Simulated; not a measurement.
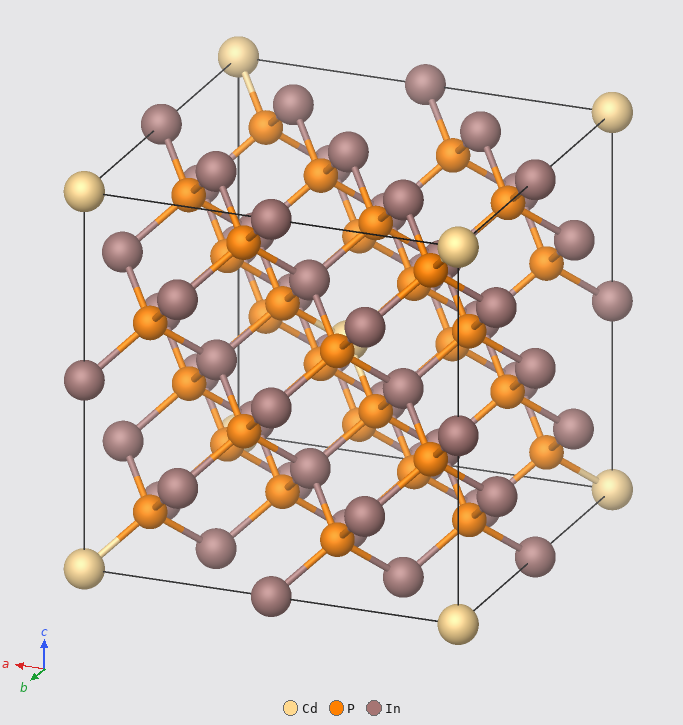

Shown here is a ball-and-stick view of the crystal, taken from a general direction. Thin lines show the drawn cell (a repeat of the simulation cell), with boundary atoms drawn in all their periodic places.

- Formula: CdIn$_{15}$P$_{16}$.
- Within 0.01 Å the space group is I-43m (No. 217), body-centred cubic.
- With Z = 2, the cell contains 2 Cd, 30 In, 32 P.
- Cd is coordinated by four P in a tetrahedral arrangement. Each In atom has four P in a tetrahedral arrangement around it.
- The bonds build a three-dimensional framework.

The initial geometry was a structure listed in the Materials Project, repeated into a supercell with a point defect put in. The atoms were relaxed in a fixed cell with DFT LDA, scalar-relativistic, plane waves, PAW.

Run time: the LDA relaxation behind this (32 atoms in its input) took 8.8 min of wall time on 4 threads of Intel Xeon at 2.1 GHz (Emerald Rapids), with a peak memory of 3.1 GiB. The host was shared, and the program was a development build.
